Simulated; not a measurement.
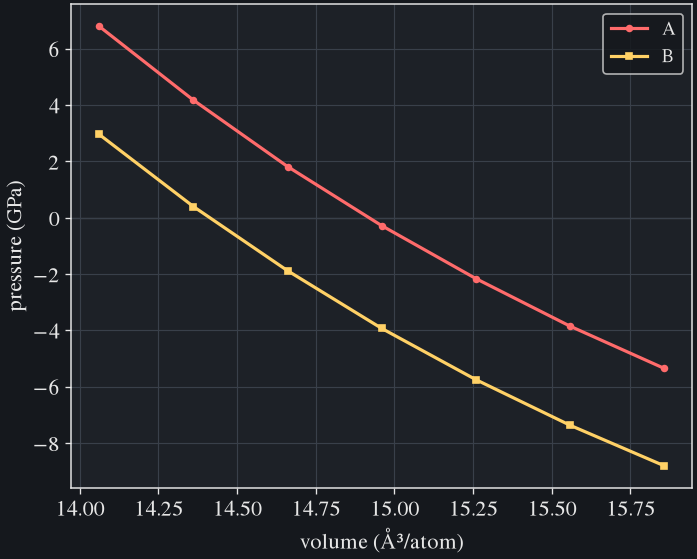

The plot gives the computed pressure against volume, with one curve for each functional, for Al₂Cu (space group I4/mcm). The labels are replaced by letters. In alphabetical order the cases are: PBE; r2SCAN.

Method: plane-wave DFT, no spin polarisation; energies at scaled volumes of the given cell, shape and fractions fixed, counted from the fit's minimum, third-order Birch-Murnaghan fit. All runs: no spin polarisation.

```json
{"setting": "k mesh", "value": "7×7×7"}
{"setting": "occupations", "value": "Fermi–Dirac"}
{"setting": "smearing width", "value": "0.05 eV"}
{"setting": "potentials", "value": "built-in PAW"}
```

Question: Which letter stands for which functional?

Answer: A: PBE; B: r2SCAN.

Limits of the calculation: the atomic fractions, and in a volume scan the shape, are frozen while scaling, which makes layered, chain and framework solids too stiff.

Cost: 16 timed runs behind this (inputs of 6 atoms) needed 3.6 to 70 s of wall time each (median 8.7 s), on one thread of Intel Xeon at 2.3 GHz. The hosts were shared with other jobs. The program was a development build.
